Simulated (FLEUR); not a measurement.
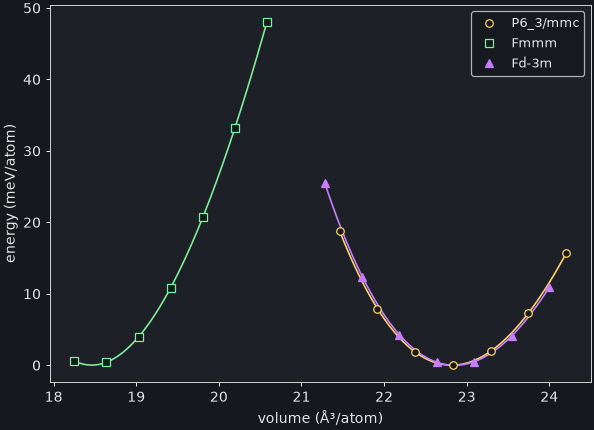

Plotted: energy against volume, with one curve for each structure, for Ge. Each energy curve has its own zero, so the curves don't rank the structures.

Calculation (FLEUR MaX-R8.1 (later development tree)): all-electron LAPW DFT, no spin polarisation; energies at scaled volumes of the given cell, shape and fractions fixed, counted from the fit's minimum, third-order Birch-Murnaghan fit. Level: PBEsol.

```
       setting         value
   occupations   Fermi–Dirac
smearing width       0.05 eV
    potentials  all electron
```

Settings that differ: P6_3/mmc: k mesh 8×8×4; Fmmm: k mesh 7×7×7; Fd-3m: k mesh 8×8×8.

Tabulate the plotted points.

P6_3/mmc:
```json
{"volume (Å³/atom)": "21.46", "energy (meV/atom)": "18.79"}
{"volume (Å³/atom)": "21.92", "energy (meV/atom)": "7.89"}
{"volume (Å³/atom)": "22.38", "energy (meV/atom)": "1.86"}
{"volume (Å³/atom)": "22.83", "energy (meV/atom)": "0.03"}
{"volume (Å³/atom)": "23.29", "energy (meV/atom)": "1.95"}
{"volume (Å³/atom)": "23.75", "energy (meV/atom)": "7.26"}
{"volume (Å³/atom)": "24.20", "energy (meV/atom)": "15.67"}
```

Fmmm:
```json
{"volume (Å³/atom)": "18.25", "energy (meV/atom)": "0.58"}
{"volume (Å³/atom)": "18.64", "energy (meV/atom)": "0.40"}
{"volume (Å³/atom)": "19.03", "energy (meV/atom)": "3.98"}
{"volume (Å³/atom)": "19.42", "energy (meV/atom)": "10.83"}
{"volume (Å³/atom)": "19.80", "energy (meV/atom)": "20.68"}
{"volume (Å³/atom)": "20.19", "energy (meV/atom)": "33.19"}
{"volume (Å³/atom)": "20.58", "energy (meV/atom)": "48.05"}
```

Fd-3m:
```json
{"volume (Å³/atom)": "21.28", "energy (meV/atom)": "25.56"}
{"volume (Å³/atom)": "21.73", "energy (meV/atom)": "12.42"}
{"volume (Å³/atom)": "22.19", "energy (meV/atom)": "4.27"}
{"volume (Å³/atom)": "22.64", "energy (meV/atom)": "0.46"}
{"volume (Å³/atom)": "23.09", "energy (meV/atom)": "0.51"}
{"volume (Å³/atom)": "23.54", "energy (meV/atom)": "4.07"}
{"volume (Å³/atom)": "24.00", "energy (meV/atom)": "10.90"}
```

Keep in mind: shape and atomic fractions are frozen while scaling, which makes layered, chain and framework solids too stiff.
